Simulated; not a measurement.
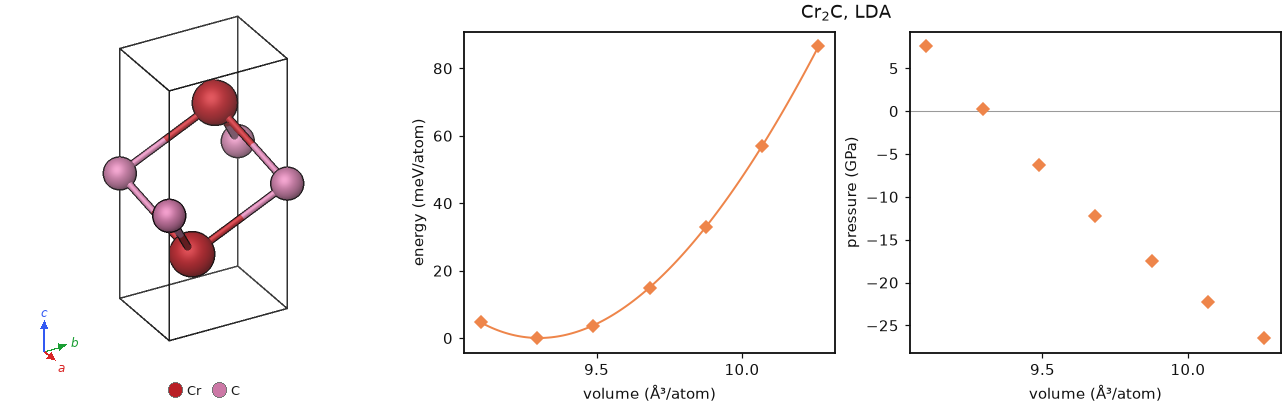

Plotted: energy and pressure against volume for Cr₂C, space group P-3m1 (No. 164). The conventional cell is drawn beside the plot.

Cell as given: a = 2.816 Å, b = 2.816 Å, c = 4.231 Å, α = 90.00°, β = 90.00°, γ = 120.00°; 3 atoms.

Computed with an electronic-structure code: plane-wave DFT, collinear spins; energies at scaled volumes of the given cell, shape and fractions fixed, counted from the fit's minimum, third-order Birch-Murnaghan fit. Level: LDA, collinear spin.

- k mesh: 11×11×6
- occupations: Fermi–Dirac
- smearing width: 0.05 eV
- potentials: built-in PAW
- wave cutoff: 420 eV
- density cutoff: 1680 eV

Give the values behind the plot as a table.

```tsv
volume (Å³/atom)	energy (meV/atom)	pressure (GPa)
9.10	4.63	7.56
9.29	0.01	0.25
9.49	3.73	-6.31
9.68	15.00	-12.20
9.88	32.99	-17.49
10.07	57.03	-22.23
10.26	86.52	-26.48
```

Limits of the calculation: the atomic fractions, and in a volume scan the shape, are frozen while scaling, which makes layered, chain and framework solids too stiff.

Timing: the LDA equation of state behind this (3 atoms in its input) took 41 s on 2 threads of Arm Neoverse V2. The host was shared with other jobs. The program was a development build.
